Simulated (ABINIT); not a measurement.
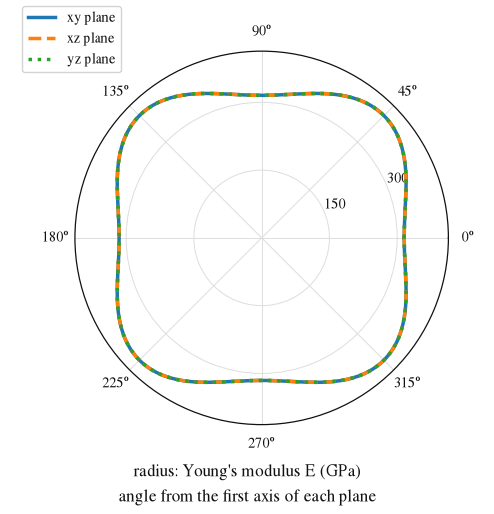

The figure shows the Young's modulus as a function of direction in the xy, xz and yz planes.

How it was computed, with ABINIT 10.8.3: plane-wave DFT, no spin polarisation; elastic constants in Voigt order on the axes of the given cell. Level: PBEsol.

Q: For which of these solids was it computed?
A. C, Fd-3m (No. 227), 5.6 Å³/atom
B. BP, F-43m (No. 216), 11.6 Å³/atom
C. ZnS, F-43m (No. 216), 19.2 Å³/atom

A: B, BP: E along x, y, z: 316, 316, 316 GPa. The others give: C, E along x, y, z: 1030, 1030, 1030 GPa; ZnS, E along x, y, z: 58.1, 58.1, 58.1 GPa.

Timing: 3 timed runs behind this (PBEsol elastic-constant; inputs of 2 atoms) took 3.7 to 11 min of wall time each, on 1 to 4 threads or MPI ranks of Arm Neoverse V1 or Intel Xeon at 2.7 GHz. The hosts were shared, so the times are rough.
